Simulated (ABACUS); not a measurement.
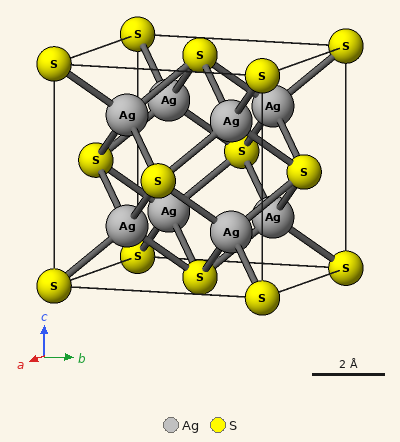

Figure 1. The input geometry (ball-and-stick view of the cell 4 times as large as that of the calculation, set on its symmetry axes, seen slightly off an axis). Near neighbours in the crystal (not all of them lie inside the picture): Ag has 4 S at 2.71 Å; S has 8 Ag at 2.71 Å.

Band-structure run, with input and output: Ag$_{2}$S (part 1 of 2)

- system: Ag$_{2}$S (Fm-3m, 3 atoms in the cell)
- method: Kohn-Sham DFT of a periodic cell, TM, SG15 ONCV 1.2 PBE, no spin polarisation (ABACUS 3.10.1)

The structure derives from a Materials Project entry. It belongs to a series of runs on one base structure; here: bands on the converged density.

The input:
```
INPUT_PARAMETERS
suffix              Ag2S
calculation         nscf
basis_type          pw
pseudo_dir          ./
symmetry            -1
dft_functional      MGGA_X_TM+MGGA_C_TM
ecutwfc             95.0
pseudo_rcut         10
nspin               1
nbands              33
ks_solver           dav
smearing_method     fd
smearing_sigma      0.00367493
scf_thr             1e-08
scf_nmax            100
mixing_type         broyden
mixing_beta         0.7
mixing_tau          1
init_chg            file
pw_diag_thr         1e-07
out_band            1
kpar                4
```

File STRU:
```
ATOMIC_SPECIES
Ag 107.8682 Ag_ONCV_PBE-1.2.upf
S 32.0600 S_ONCV_PBE-1.2.upf

LATTICE_CONSTANT
1.8897261246

LATTICE_VECTORS
4.4179862000 0.0000000000 0.0000000000
2.2089931000 3.8260882828 0.0000000000
2.2089931000 1.2753627609 3.6072706269

ATOMIC_POSITIONS
Direct

Ag
0.0
2
0.2500000000 0.2500000000 0.2500000000 1 1 1
0.7500000000 0.7500000000 0.7500000000 1 1 1

S
0.0
1
0.0000000000 0.0000000000 0.0000000000 1 1 1
```

File KPT:
```
K_POINTS
12
Line
0.00000000 0.00000000 0.00000000 10 // G
0.50000000 0.00000000 0.50000000 10 // X
0.50000000 0.25000000 0.75000000 10 // W
0.37500000 0.37500000 0.75000000 10 // K
0.00000000 0.00000000 0.00000000 10 // G
0.50000000 0.50000000 0.50000000 10 // L
0.62500000 0.25000000 0.62500000 10 // U
0.50000000 0.25000000 0.75000000 10 // W
0.50000000 0.50000000 0.50000000 10 // L
0.37500000 0.37500000 0.75000000 1 // K
0.62500000 0.25000000 0.62500000 10 // U
0.50000000 0.00000000 0.50000000 1 // X
```

Machine: 4 threads of Intel Xeon (Sapphire Rapids), 16 GiB of memory available, shared host.

Command:
```bash
OMP_NUM_THREADS=1 mpirun -np 4 abacus > log
```

Log:
```
ABACUS v3.10.1

               Atomic-orbital Based Ab-initio Computation at UStc

 ------------------------------------------------------------------------------------

 READING GENERAL INFORMATION
                           global_out_dir = OUT.Ag2S/
                           global_in_card = INPUT
                               pseudo_dir = ./
                              orbital_dir =
                                    DSIZE = 4
                                    GSIZE = 1

 READING UNITCELL INFORMATION
                                    ntype = 2
                  lattice constant (Bohr) = 1.88973
              lattice constant (Angstrom) = 1

 READING ATOM TYPE 1
                               atom label = Ag
                      L=0, number of zeta = 1
                      L=1, number of zeta = 1
                      L=2, number of zeta = 1
             number of atom for this type = 2

 READING ATOM TYPE 2
                               atom label = S
                      L=0, number of zeta = 1
                      L=1, number of zeta = 1
                      L=2, number of zeta = 1
             number of atom for this type = 1

                        TOTAL ATOM NUMBER = 3
DIRECT COORDINATES
    atom                   x                   y                   z     mag                  vx                  vy                  vz
taud_Ag1            0.2500000000        0.2500000000        0.2500000000  0.0000        0.0000000000        0.0000000000        0.0000000000
taud_Ag2            0.7500000000        0.7500000000        0.7500000000  0.0000        0.0000000000        0.0000000000        0.0000000000
taud_S1            0.0000000000        0.0000000000        0.0000000000  0.0000        0.0000000000        0.0000000000        0.0000000000

                          Volume (Bohr^3) = 411.486
                             Volume (A^3) = 60.9758

 Lattice vectors: (Cartesian coordinate: in unit of a_0)
             +4.41799                  +0                  +0
             +2.20899            +3.82609                  +0
             +2.20899            +1.27536            +3.60727
 Reciprocal vectors: (Cartesian coordinate: in unit of 2 pi/a_0)
            +0.226347           -0.130682           -0.092406
                   -0           +0.261364           -0.092406
                   +0                  -0           +0.277218
 The esolver type has been set to : ksdft_pw

                PAO radial cut off (Bohr) = 10

 Read in pseudopotential file is Ag_ONCV_PBE-1.2.upf
                     pseudopotential type = NC
          exchange-correlation functional = PBE
                 nonlocal core correction = 0
                        valence electrons = 19
                                     lmax = 2
                           number of zeta = 0
                     number of projectors = 6
                           L of projector = 0
                           L of projector = 0
                           L of projector = 1
                           L of projector = 1
                           L of projector = 2
                           L of projector = 2
 XC functional updated to : MGGA_X_TM+MGGA_C_TM
          exchange-correlation functional = MGGA_X_TM+MGGA_C_TM
                PAO radial cut off (Bohr) = 10

 Read in pseudopotential file is S_ONCV_PBE-1.2.upf
                     pseudopotential type = NC
          exchange-correlation functional = PBE
                 nonlocal core correction = 0
                        valence electrons = 6
                                     lmax = 1
                           number of zeta = 0
                     number of projectors = 4
                           L of projector = 0
                           L of projector = 0
                           L of projector = 1
                           L of projector = 1
 XC functional updated to : MGGA_X_TM+MGGA_C_TM
          exchange-correlation functional = MGGA_X_TM+MGGA_C_TM
     initial pseudo atomic orbital number = 0

 SETUP THE ELECTRONS NUMBER
            electron number of element Ag = 19
      total electron number of element Ag = 38
             electron number of element S = 6
       total electron number of element S = 6
            AUTOSET number of electrons:  = 44
                           occupied bands = 22
                                   NBANDS = 33
                                   NLOCAL = 27

%%%%%%%%%%%%%%%%%%%%%%%%%%%%%%%%%%%%%%%%%%%%%%%%%%%%%%%%%%%%%%%%%%%%%%%%%%%%%%%%%%%%%%%%%%%%%%%%%%%%%%%%%%
 Warning: the number of valence electrons in pseudopotential > 11 for Ag: [Kr] 4d10 5s1
 Pseudopotentials with additional electrons can yield (more) accurate outcomes, but may be less efficient.
 If you're confident that your chosen pseudopotential is appropriate, you can safely ignore this warning.
%%%%%%%%%%%%%%%%%%%%%%%%%%%%%%%%%%%%%%%%%%%%%%%%%%%%%%%%%%%%%%%%%%%%%%%%%%%%%%%%%%%%%%%%%%%%%%%%%%%%%%%%%%

 SETUP THE PLANE WAVE BASIS
 energy cutoff for charge/potential (unit:Ry) = 380
            fft grid for charge/potential = [ 54, 54, 54 ]
                        fft grid division = [ 1, 1, 1 ]
        big fft grid for charge/potential = [ 54, 54, 54 ]
                                     nbxx = 157464
                                     nrxx = 157464

 SETUP PLANE WAVES FOR CHARGE/POTENTIAL
                    number of plane waves = 51445
                         number of sticks = 1813

 PARALLEL PW FOR CHARGE/POTENTIAL
     PROC   COLUMNS(POT)             PW
        1           1813          51445
 --------------- sum -------------------
        1           1813          51445
                            number of |g| = 450
                                  max |g| = 34.3006
                                  min |g| = 0

----------- Double Check Mixing Parameters Begin ------------
mixing_type: broyden
mixing_beta: 0.7
mixing_gg0: 1
mixing_gg0_min: 0.1
mixing_ndim: 8
----------- Double Check Mixing Parameters End ------------

 SETUP K-POINTS
                                    nspin = 1
                                   nkstot = 102
K-POINTS DIRECT COORDINATES
 KPOINTS    DIRECT_X    DIRECT_Y    DIRECT_Z  WEIGHT
       1  0.00000000  0.00000000  0.00000000  1.0000
       2  0.05000000  0.00000000  0.05000000  1.0000
       3  0.10000000  0.00000000  0.10000000  1.0000
       4  0.15000000  0.00000000  0.15000000  1.0000
       5  0.20000000  0.00000000  0.20000000  1.0000
       6  0.25000000  0.00000000  0.25000000  1.0000
       7  0.30000000  0.00000000  0.30000000  1.0000
       8  0.35000000  0.00000000  0.35000000  1.0000
       9  0.40000000  0.00000000  0.40000000  1.0000
      10  0.45000000  0.00000000  0.45000000  1.0000
      11  0.50000000  0.00000000  0.50000000  1.0000
      12  0.50000000  0.02500000  0.52500000  1.0000
      13  0.50000000  0.05000000  0.55000000  1.0000
      14  0.50000000  0.07500000  0.57500000  1.0000
      15  0.50000000  0.10000000  0.60000000  1.0000
      16  0.50000000  0.12500000  0.62500000  1.0000
      17  0.50000000  0.15000000  0.65000000  1.0000
      18  0.50000000  0.17500000  0.67500000  1.0000
      19  0.50000000  0.20000000  0.70000000  1.0000
      20  0.50000000  0.22500000  0.72500000  1.0000
      21  0.50000000  0.25000000  0.75000000  1.0000
      22  0.48750000  0.26250000  0.75000000  1.0000
      23  0.47500000  0.27500000  0.75000000  1.0000
      24  0.46250000  0.28750000  0.75000000  1.0000
      25  0.45000000  0.30000000  0.75000000  1.0000
      26  0.43750000  0.31250000  0.75000000  1.0000
      27  0.42500000  0.32500000  0.75000000  1.0000
      28  0.41250000  0.33750000  0.75000000  1.0000
      29  0.40000000  0.35000000  0.75000000  1.0000
      30  0.38750000  0.36250000  0.75000000  1.0000
[... 72 further k points ...]

           k-point number in this process = 26
       minimum distributed K point number = 25

[... K-POINTS CARTESIAN COORDINATES: 26 rows ...]

[... K-POINTS DIRECT COORDINATES: 26 rows ...]

 SETUP PLANE WAVES FOR WAVE FUNCTIONS
     energy cutoff for wavefunc (unit:Ry) = 95
              fft grid for wave functions = [ 54, 54, 54 ]
                    number of plane waves = 7727
                         number of sticks = 511

 PARALLEL PW FOR WAVE FUNCTIONS
     PROC   COLUMNS(POT)             PW
        1            511           7727
 --------------- sum -------------------
        1            511           7727

 SETUP NONLOCAL PSEUDOPOTENTIALS IN PLANE WAVE BASIS
 Ag non-local projectors:
 projector 1 L=0
 projector 2 L=0
 projector 3 L=1
 projector 4 L=1
 projector 5 L=2
 projector 6 L=2
 S non-local projectors:
 projector 1 L=0
 projector 2 L=0
 projector 3 L=1
 projector 4 L=1
      TOTAL NUMBER OF NONLOCAL PROJECTORS = 44

 Init Non-Local PseudoPotential table :
 Init Non-Local-Pseudopotential done.

                                     npwx = 6476

 -------------------------------------------
 NONSELF-CONSISTENT
 -------------------------------------------
                                 init_chg = file
 try to read charge from file
 Read in the charge density: OUT.Ag2S//Ag2S-CHARGE-DENSITY.restart
 try to read kinetic energy density from file
 Read in the kinetic energy density: OUT.Ag2S//Ag2S-TAU-DENSITY.restart

 PW ALGORITHM --------------- ION=   1  ELEC=   1--------------------------------

 k(1/102) Iter steps (avg)=13 threshold=1e-07

 k(2/102) Iter steps (avg)=13 threshold=1e-07

 k(3/102) Iter steps (avg)=13 threshold=1e-07
 k(4/102) Iter steps (avg)=16 threshold=1e-07

 k(5/102) Iter steps (avg)=18 threshold=1e-07
 k(6/102) Iter steps (avg)=18 threshold=1e-07
 k(7/102) Iter steps (avg)=21 threshold=1e-07
 k(8/102) Iter steps (avg)=19 threshold=1e-07
 k(9/102) Iter steps (avg)=17 threshold=1e-07
 k(10/102) Iter steps (avg)=16 threshold=1e-07
 k(11/102) Iter steps (avg)=19 threshold=1e-07
 k(12/102) Iter steps (avg)=28 threshold=1e-07

 k(13/102) Iter steps (avg)=29 threshold=1e-07
 k(14/102) Iter steps (avg)=31 threshold=1e-07

 k(15/102) Iter steps (avg)=29 threshold=1e-07
 k(16/102) Iter steps (avg)=23 threshold=1e-07
 k(17/102) Iter steps (avg)=20 threshold=1e-07
 k(18/102) Iter steps (avg)=18 threshold=1e-07
 k(19/102) Iter steps (avg)=16 threshold=1e-07
 k(20/102) Iter steps (avg)=17 threshold=1e-07

 k(21/102) Iter steps (avg)=17 threshold=1e-07
 k(22/102) Iter steps (avg)=16 threshold=1e-07
 k(23/102) Iter steps (avg)=16 threshold=1e-07
 k(24/102) Iter steps (avg)=17 threshold=1e-07
 k(25/102) Iter steps (avg)=16 threshold=1e-07
 k(26/102) Iter steps (avg)=16 threshold=1e-07
[... levels at 26 k points of this process ...]
```

Hardware: the ABACUS run behind this (3 atoms in its input, one SCF iteration) took 4 MPI ranks of Intel Xeon Platinum 8488C (Sapphire Rapids).
